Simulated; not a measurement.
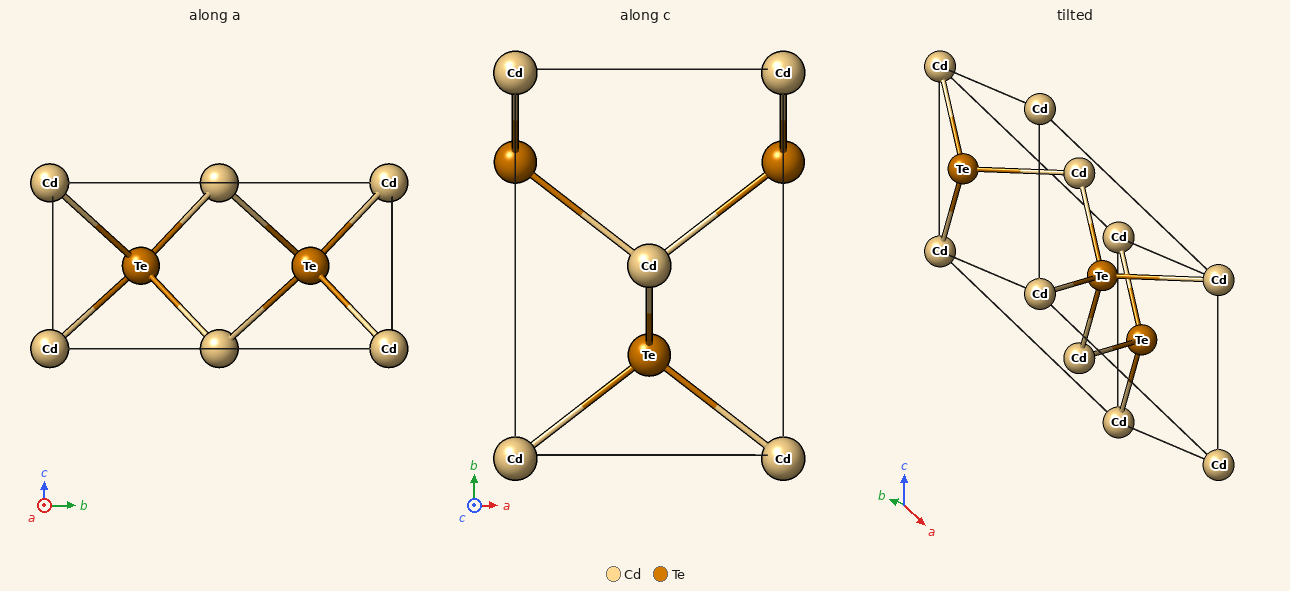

The image is a ball-and-stick drawing of a crystal, viewed along the a axis, along the c axis and slightly off an axis. The conventional unit cell is outlined; an atom on or near a face, edge or corner is repeated at each equivalent position.

The cell measures a = 6.508 Å, b = 6.742 Å, c = 4.583 Å, α = 90.00°, β = 134.01°, γ = 90.00°.

### Work out the formula from the picture.

CdTe. The cell holds 2 Cd, 2 Te, counting shared atoms by their share.

### What lattice type does the structure have?

Base-centred monoclinic.

### Identify the space group.

C2 (No. 5), with Cd on 2a and Te on 2b.

### How many neighbours does Te have, and of what kind?

Each Te has four Cd in a distorted tetrahedral arrangement at about 2.8 to 3.0 Å.

Starting structure: a structure as deposited in the Crystallography Open Database. The cell was then strained or its atoms displaced on purpose. The program was used for an electronic-structure calculation on it.

The PBE single point behind this (2 atoms in its input) took 49 s of wall time on one thread (processor not recorded). Command: `dft run input.yaml --threads 1 --pin off --max-ram 1331MiB --backend cpu --events-out ev --progress --plain --runs-dir out`. The program was a development build.
